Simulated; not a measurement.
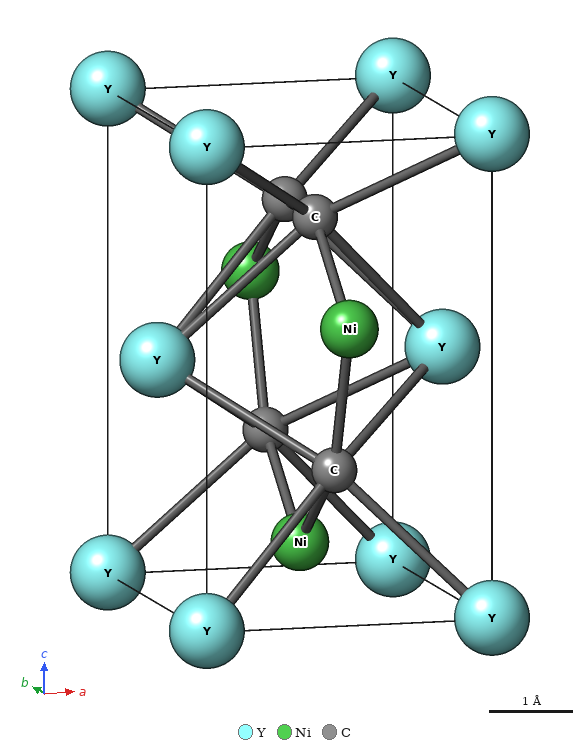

This ball-and-stick model is shown slightly off an axis. The conventional unit cell is drawn as a box.

The box has a = 3.61 Å, b = 4.49 Å, c = 5.98 Å, α = 90.00°, β = 90.00°, γ = 90.00°.

Count the atoms and give the formula.

YNiC₂. The cell holds 2 Y, 2 Ni, 4 C, counting shared atoms by their share.

Give the crystal system and centring.

Base-centred orthorhombic.

What space-group symmetry does the structure have?

Amm2 (No. 38), with Y on 2a, Ni on 2b and C on 4e.

How far does the bonding extend?

The bonds build a three-dimensional framework.

The structure was taken from a structure listed in the Materials Project. Earlier steps of the study, as a rule a relaxation of our own, may have changed the cell and positions, so they can lie some per cent off the listed ones. It was run through an electronic-structure code as a DFT input.

At this level of theory the run's own cell isn't at rest (stretched, at -7 GPa), so its distances can differ from those at equilibrium, the more so the softer the solid.

Cost: the run behind this (4 atoms in its input) took 21 s (wall time) on 2 threads of Arm Neoverse V1, with a peak memory of 0.51 GiB. Command: `dft run input.yaml --threads 2 --pin off --max-ram 6144MiB --backend cpu --events-out ev --progress --plain --runs-dir out`. The host was shared, so the time is rough. The program was a development build.
